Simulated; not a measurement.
# Al: geometry relaxation

The run: geometry relaxation of Al (Im-3m, 1 atom in the cell). Method and program: DFT PBE, scalar-relativistic, plane waves, PAW, no spin polarisation.

The structure derives from a Materials Project entry. Figures and captions count atoms from 1; the log counts them from 0 in places.

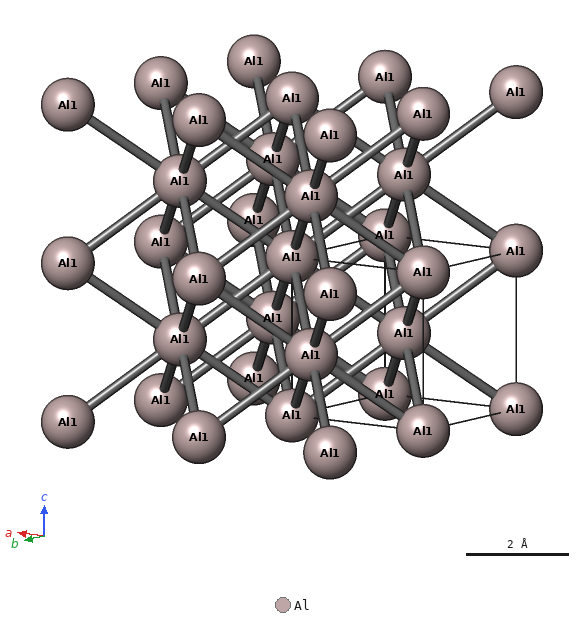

**Figure 1.** The input geometry (ball-and-stick view of the cell 2 times as large as that of the calculation, set on its symmetry axes, repeated 2 × 2 × 2, seen at an oblique angle; atoms are numbered from 1 in the order of the input).

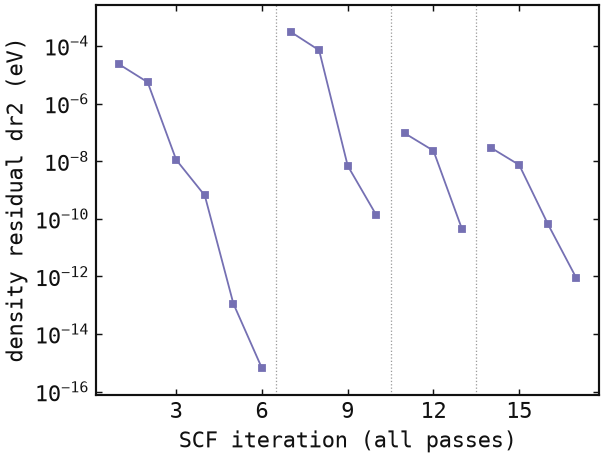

**Figure 2.** Convergence of the self-consistent field: density residual dr2 against the SCF iteration. The dotted lines part the SCF passes of the relaxation: geometry steps, rejected trials and re-solves on a re-selected basis. The passes take 6, 4, 3 and 4 iterations.

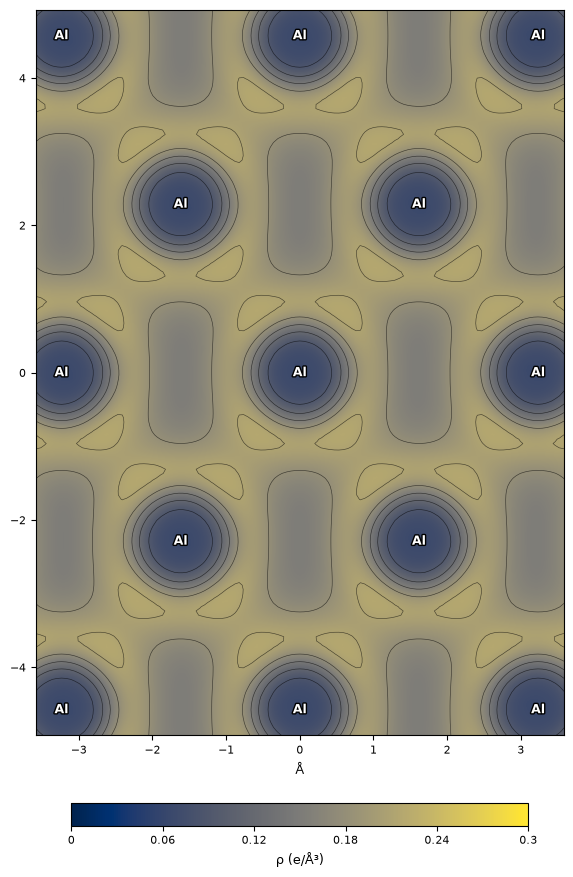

**Figure 3.** Valence electron density on the (011̄) plane of the conventional cell. The plane passes through Al nuclei. Al–Al (2.80 Å): the density is about 0.21 e/Å³ at the midpoint. Away from the nuclei the density in this plane falls to 0.15 e/Å³ at its lowest. The plotted fields are those of the smooth pseudo-waves, so they aren't physical inside the PAW spheres.

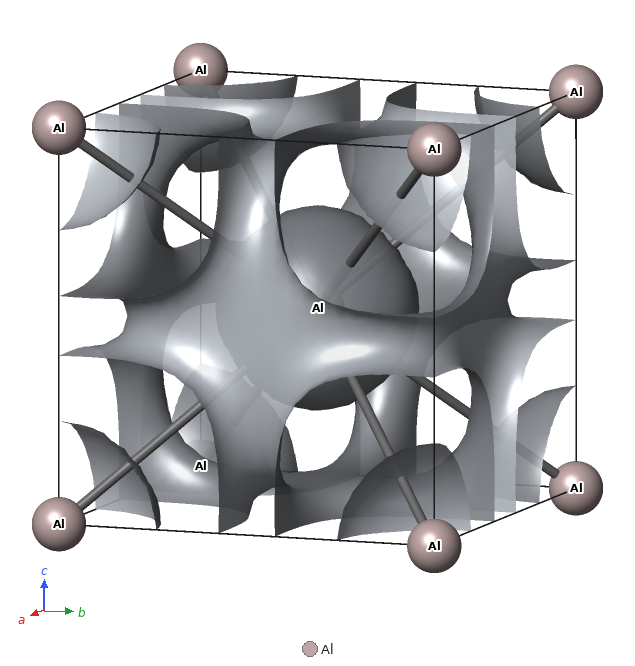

**Figure 4.** Isosurface of the electron localisation function at 0.45 (grey), seen slightly off an axis. Core shells and regions of very low density are left out. Sticks mark near contacts. The outline is the cell set on symmetry axes. Profiles from the grid: Al–Al (2.80 Å): the ELF peaks at about 0.65 between the atoms.

These pictures come from the run below.

### Input
```yaml
crystal:
  lattice:
    - [-1.59121869, 1.59121869, 1.59121869]
    - [1.59121869, -1.59121869, 1.59121869]
    - [1.59121869, 1.59121869, -1.59121869]
  atoms:
    - { symbol: Al, position: [0.0, 0.0, 0.0] }
basis:
  ecutwfc: 420
kpoints:
  mp_grid: { grid: [18, 18, 18] }
hamiltonian:
  xc: pbe
scf:
  occupations: { method: gaussian, width: 0.1 }
output:
  forces: true
  stress: true
  eigenvalues: true
  write_density: true
  write_potential: true
  elf: true
  volumetric_format: npy
relax:
  adjacent_minimum: "off"
  f_tol: 0.005
  max_steps: 80
  cell: { stress_tol: 0.05 }
```

Command:
```bash
dft run input.yaml --threads 1 --pin off --max-ram 2048MiB --backend cpu --events-out ev --progress --plain --runs-dir out
```

### The program's output
```
Engine: dft, x86_64-unknown-linux-gnu
Pseudopotentials: kind: paw
Pseudopotential: Al, paw, valence charge 3, recommended cutoff 420 eV (normal), Al.paw
Functional definition: PBE
  parameter kappa = 0.804
  parameter beta = 0.06672455060314922
  exchange = pbe_x(kappa = kappa, mu = beta*pi^2/3)
  correlation = pbe_c(beta = beta)
Crystal: 1 atoms, lattice volume = 16.116 Å³
Basis set: ecut = 420 eV, 321 PW (Γ), exchange–correlation on 40×40×40 points (8 copies of the dense FFT grid, shifted against one another)
Bands: 6, of which v1, the nominal top of the filled ones, is band 2 counted from 1 (1 counted from 0)
Symmetry: 48 space group operations
Space group: Im-3m (ITA 229), of the structure as read, at distance tolerance 2.5e-5 Å
k-points: 195 of 5832
Non-local potential: Al, projectors of the file, l = 0: 2, l = 1: 2, l = 2: 1
PAW form: soft (Blöchl's): semilocal exchange-correlation on the pseudo side does not see the compensation charge
PAW one-centre angular grid: Al, 110 points (default); XC on 64 Gauss nodes
Initial density: superposition of atomic densities (neutral atoms: chi_scale 0, normalization atom), corrected by the library's trained network
Initial wavefunctions: pseudopotential atomic-orbital guess
Functional: x = pbe(κ = 0.804, μ = 0.2195149727645171), c = pbe(β = 0.06672455060314922)
SCF iter   1: F=—  HF=-537.400151 eV  |F-HF|=—  |Δ(HF+E_count)|=         —  Δρ=5.19e-4  dr2=2.31e-5  ethr=1.77e-3  ⟨swp⟩=4.6  Hψ=10189  notcnv=0
preconditioner: auto → none  [metal: Δε(μ)=0.010 eV  Ē_g=13.432 eV  σ=0.100 eV  W_gap=0.06  n_scr=0 (ndim 8)  ℏωp=16.0 eV  f_vac=0.000  D(μ)=0.39/eV (n_scr^D=0)]
SCF iter   2: F=—  HF=-537.400155 eV  |F-HF|=—  |Δ(HF+E_count)|=   4.51e-6  Δρ=2.57e-4  dr2=5.52e-6  ethr=7.69e-7  ⟨swp⟩=1.8  Hψ=2948  notcnv=0
iter 3 did not close the SCF: its close was put off for the readings that it lacked (scf_convergence_deferred on its scf_iter line)
SCF iter   3: F=-537.400159 eV  HF=-537.400159 eV  |F-HF|=2.11e-9  |Δ(HF+E_count)|=   4.13e-6  Δρ=9.71e-6  dr2=1.11e-8  ethr=1.84e-7  ⟨swp⟩=2.0  Hψ=1383  notcnv=0
iter 4 did not close the SCF: its close was put off for the readings that it lacked (scf_convergence_deferred on its scf_iter line)
SCF iter   4: F=-537.400159 eV  HF=-537.400159 eV  |F-HF|=6.81e-10  |Δ(HF+E_count)|=   1.98e-9  Δρ=3.22e-6  dr2=6.42e-10  ethr=3.69e-10  ⟨swp⟩=1.2  Hψ=1130  notcnv=0
iter 5 did not close the SCF: its close was put off for the readings that it lacked (scf_convergence_deferred on its scf_iter line)
SCF iter   5: F=-537.400159 eV  HF=-537.400159 eV  |F-HF|=1.14e-13  |Δ(HF+E_count)|=  7.37e-10  Δρ=5.10e-8  dr2=1.13e-13  ethr=2.14e-11  ⟨swp⟩=2.0  Hψ=1383  notcnv=0
SCF iter   6: F=-537.400159 eV  HF=-537.400159 eV  |F-HF|=2.27e-13  |Δ(HF+E_count)|=  6.82e-13  Δρ=2.43e-9  dr2=6.44e-16  ethr=1.00e-12  ⟨swp⟩=3.5  Hψ=4333  notcnv=0
SCF 1 converged in 6 iterations: F = -537.400159 eV  dr2 = 6.44e-16
  greatest PAW one-centre occupation: 0.463 electrons in one spin orbital (limit 2), on the Al atom at site 0 (counted from 0), in its partial waves of l = 0
relax step   1: F+E_penalty+E_count = -537.40015932 eV  Δ(F+E_penalty+E_count) = +0.000e0 eV  max|allowed force component| = 0.000e0 eV/Å  Δτ_max = 0.0000 Å  P = +3.844 GPa  Ω = 16.116 Å³  (6 SCF iters, accepted)
Crystal: 1 atoms, lattice volume = 16.912 Å³
Initial density: handed on by an earlier stage of this run
Initial wavefunctions: those handed on with the density
iter 1 solved again at ethr=9.34e-6 eV; its pass at ethr=3.10e-3 eV (dr2=2.80e-4 eV) is discarded
SCF iter   1: F=—  HF=-537.409565 eV  |F-HF|=—  |Δ(HF+E_count)|=         —  Δρ=1.25e-3  dr2=3.10e-4  ethr=9.34e-6  ⟨swp⟩=1.9  Hψ=11988  notcnv=0
preconditioner: auto → none  [metal: Δε(μ)=0.076 eV  Ē_g=13.021 eV  σ=0.100 eV  W_gap=0.38  n_scr=0 (ndim 8)  ℏωp=15.6 eV  f_vac=0.000  D(μ)=0.32/eV (n_scr^D=0)]
SCF iter   2: F=—  HF=-537.409306 eV  |F-HF|=—  |Δ(HF+E_count)|=   2.59e-4  Δρ=6.01e-4  dr2=7.09e-5  ethr=9.34e-6  ⟨swp⟩=1.0  Hψ=1170  notcnv=0
SCF iter   3: F=—  HF=-537.409233 eV  |F-HF|=—  |Δ(HF+E_count)|=   7.31e-5  Δρ=8.63e-6  dr2=6.90e-9  ethr=3.33e-9  ⟨swp⟩=6.8  Hψ=7561  notcnv=0
SCF iter   4: F=-537.409233 eV  HF=-537.409233 eV  |F-HF|=2.19e-10  |Δ(HF+E_count)|=   8.01e-9  Δρ=1.23e-6  dr2=1.34e-10  ethr=2.30e-10  ⟨swp⟩=3.2  Hψ=3874  notcnv=0
SCF 2 converged in 4 iterations: F = -537.409233 eV  dr2 = 1.34e-10
relax step   2: F+E_penalty+E_count = -537.40923292 eV  Δ(F+E_penalty+E_count) = -9.074e-3 eV  max|allowed force component| = 0.000e0 eV/Å  Δτ_max = 0.0000 Å  P = +0.070 GPa  Ω = 16.912 Å³  energy of the carried Pulay correction = -3.001e-4 eV  (4 SCF iters, dr2 threshold 1.00e-7 eV, accepted)
Crystal: 1 atoms, lattice volume = 16.928 Å³
iter 1 solved again at ethr=2.76e-9 eV; its pass at ethr=3.10e-3 eV (dr2=8.28e-8 eV) is discarded
SCF iter   1: F=—  HF=-537.409224 eV  |F-HF|=—  |Δ(HF+E_count)|=         —  Δρ=2.18e-5  dr2=9.21e-8  ethr=2.76e-9  ⟨swp⟩=2.4  Hψ=11121  notcnv=0
preconditioner: auto → none  [metal: Δε(μ)=0.076 eV  Ē_g=13.012 eV  σ=0.100 eV  W_gap=0.38  n_scr=0 (ndim 8)  ℏωp=15.6 eV  f_vac=0.000  D(μ)=0.32/eV (n_scr^D=0)]
SCF iter   2: F=—  HF=-537.409231 eV  |F-HF|=—  |Δ(HF+E_count)|=   7.13e-6  Δρ=1.09e-5  dr2=2.30e-8  ethr=2.76e-9  ⟨swp⟩=1.0  Hψ=1170  notcnv=0
SCF iter   3: F=-537.409231 eV  HF=-537.409231 eV  |F-HF|=4.66e-12  |Δ(HF+E_count)|=   2.62e-8  Δρ=5.47e-7  dr2=4.33e-11  ethr=4.12e-10  ⟨swp⟩=5.0  Hψ=2963  notcnv=0
SCF 3 converged in 3 iterations: F = -537.409231 eV  dr2 = 4.33e-11
relax step   3: F+E_penalty+E_count = -537.40923084 eV  Δ(F+E_penalty+E_count) = +2.077e-6 eV  max|allowed force component| = 0.000e0 eV/Å  Δτ_max = 0.0000 Å  P = +0.005 GPa  Ω = 16.928 Å³  energy of the carried Pulay correction = -3.058e-4 eV  (3 SCF iters, dr2 threshold 1.24e-8 eV, accepted)
Initial wavefunctions: pseudopotential atomic-orbital guess (no wavefunctions were taken with the density)
iter 1 solved again at ethr=1.46e-9 eV; its pass at ethr=3.10e-3 eV (dr2=4.37e-8 eV) is discarded
SCF iter   1: F=—  HF=-537.409633 eV  |F-HF|=—  |Δ(HF+E_count)|=         —  Δρ=4.48e-5  dr2=2.96e-8  ethr=1.46e-9  ⟨swp⟩=3.3  Hψ=13902  notcnv=0
SCF iter   2: F=—  HF=-537.409640 eV  |F-HF|=—  |Δ(HF+E_count)|=   7.32e-6  Δρ=2.25e-5  dr2=7.37e-9  ethr=9.87e-10  ⟨swp⟩=1.2  Hψ=1234  notcnv=0
SCF iter   3: F=—  HF=-537.409640 eV  |F-HF|=—  |Δ(HF+E_count)|=   9.20e-8  Δρ=7.98e-7  dr2=6.62e-11  ethr=2.46e-10  ⟨swp⟩=2.0  Hψ=1463  notcnv=0
SCF iter   4: F=-537.409640 eV  HF=-537.409640 eV  |F-HF|=1.14e-12  |Δ(HF+E_count)|=  3.89e-11  Δρ=1.08e-7  dr2=8.65e-13  ethr=1.00e-12  ⟨swp⟩=4.1  Hψ=2890  notcnv=0
SCF 4 converged in 4 iterations: F = -537.409640 eV  dr2 = 8.65e-13
relax step   4: F+E_penalty+E_count = -537.40964014 eV  Δ(F+E_penalty+E_count) = -4.093e-4 eV  max|allowed force component| = 0.000e0 eV/Å  Δτ_max = 0.0000 Å  P = +0.045 GPa  Ω = 16.928 Å³  stress off target by 4.45e-2 GPa  SCF on the basis re-selected at this cell (its energy is not comparable with the rows above)  (4 SCF iters)
basis re-selected at this cell: Δ(F+E_penalty+E_count) = -4.093e-4 eV, ΔP = +0.040 GPa vs the last step (what re-selecting the basis moved, of the pressure what is left beyond the Pulay correction that the steps carried, after the strain that the cell walked since its last selection, with what the two solves' SCF thresholds leave and, on support functions, any second-order correction that the steps lacked; it is no measure of the basis error at this ecutwfc). This SCF's stress stands 4.45e-2 GPa from its target on what of the cell is left free (relax.cell.stress_tol is 5.00e-2 GPa) and its largest allowed force component is 0.00e0 eV/Å (relax.f_tol is 5.00e-3 eV/Å): within both
SCF converged after 4 iterations
Free energy (F): -537.409640 eV
Harris-Foulkes:  -537.409640 eV  (|F-HF|=1.14e-12)
Internal energy: -537.408060 eV  (E = F + TS)
E sigma→0 (E₀):  -537.408850 eV
Entropy (-TS):   -0.001580 eV (-1.580 meV/atom)
Fermi energy:    7.686149 eV
--- Per-component energies (eV) ---
  E_band       = 10.055402
  E_kinetic    = 22.311593
  E_local      = 9.506290  (includes V_loc(G=0)·N_el)
  E_nonlocal   = 10.477158
  E_hartree    = 0.061175
  E_xc         = -39.565068
  E_vxc        = -28.723033  (∫ρ·V_xc dr)
  E_paw        = -467.304298  (= ΣΔE_a)
  E_vpaw       = -3.638955  (= ΣTr[D̂ρ^β])
  E_aug_tail   = -0.000002  (compensation charges beyond the density's cutoff)
  E_ewald      = -72.894908
  E_smearing   = -0.001580  (= −TS)
  E_closure    = -0.000000  (closes the sum)
  Σ components = -537.409640   (vs F -537.409640, Δ=0.00e0)
--- Forces (eV/Å), atoms counted from 1 ---
  atom   1  Al    -0.00000000     0.00000000     0.00000000
  max |Σ_I F_I| component: 3.72e-33 eV/Å
--- Stress (GPa, compression-positive) ---
        0.044506      -0.000000       0.000000
        0.000000       0.044506       0.000000
       -0.000000       0.000000       0.044506
  P = ⅓ Tr σ = 0.0445 GPa (0.445 kbar)
--- Band table (eV; the first three rows and the last of 195) ---
  k-point 0: bands = ["-3.2683", "20.6827", "20.6827", "20.6827", "22.0143", "22.0143"]
  k-point 1: bands = ["-3.1810", "19.5370", "19.9860", "20.3301", "21.6678", "22.5071"]
  k-point 2: bands = ["-2.9194", "17.4611", "19.0090", "19.5435", "20.9069", "22.0080"]
  k-point 194: bands = ["9.5076", "9.5076", "9.5076", "10.6851", "10.6851", "12.9721"]
--- Relaxed structure (3 steps of the walk, 3 accepted, 1 SCFs on fresh bases) ---
  F+E_penalty+E_count = -537.40964014 eV   max|allowed force component| = 0.000e0 eV/Å   (the final SCF, on the basis selected at the relaxed cell)
  cell:  # Å, volume = 16.9278 Å³
    - [-1.6175102400604395, 1.6175102400604395, 1.6175102400604395]
    - [1.6175102400604395, -1.6175102400604395, 1.6175102400604395]
    - [1.6175102400604395, 1.6175102400604395, -1.6175102400604395]
  atoms:
    - { symbol: Al, position: [0.0, 0.0, 0.0] }
```

### Trajectory as extended XYZ (Å, eV, eV/Å), 4 frames, from step=1 to step=4
```
1
Lattice="-1.5912 1.5912 1.5912 1.5912 -1.5912 1.5912 1.5912 1.5912 -1.5912" Properties=species:S:1:pos:R:3:forces:R:3 step=1 energy=-537.40016 pressure_GPa=3.84
Al    0.0000    0.0000    0.0000    0.0000   0.0000   0.0000
1
Lattice="-1.6170 1.6170 1.6170 1.6170 -1.6170 1.6170 1.6170 1.6170 -1.6170" Properties=species:S:1:pos:R:3:forces:R:3 step=2 energy=-537.40923 pressure_GPa=0.07
Al    0.0000    0.0000    0.0000    0.0000   0.0000   0.0000
1
Lattice="-1.6175 1.6175 1.6175 1.6175 -1.6175 1.6175 1.6175 1.6175 -1.6175" Properties=species:S:1:pos:R:3:forces:R:3 step=3 energy=-537.40923 pressure_GPa=0.00
Al    0.0000    0.0000    0.0000    0.0000   0.0000   0.0000
1
Lattice="-1.6175 1.6175 1.6175 1.6175 -1.6175 1.6175 1.6175 1.6175 -1.6175" Properties=species:S:1:pos:R:3:forces:R:3 step=4 energy=-537.40964 pressure_GPa=0.04
Al    0.0000    0.0000    0.0000    0.0000   0.0000   0.0000
```

### Results in brief

| quantity | value |
| --- | --- |
| outcome | converged |
| space group (tolerance 0.01 Å) | Im-3m (229) |
| electrons treated | 3 |
| free energy | −537.4096 eV |
| Fermi energy | 7.686 eV |
| gap on the k-point mesh | none (metallic) |
| pressure | 0.04 GPa |
| final volume | 16.93 Å³ |
| largest force (length of the vector) at the end | under 0.001 eV/Å |
| final cell | a = 2.802 Å, b = 2.802 Å, c = 2.802 Å, α = 109.47°, β = 109.47°, γ = 109.47° |
| hardware | 1 thread of Intel Xeon (Sapphire Rapids), 64 GiB of memory available, shared host |
| wall time | 4.5 s |
| peak memory | 0.35 GiB |
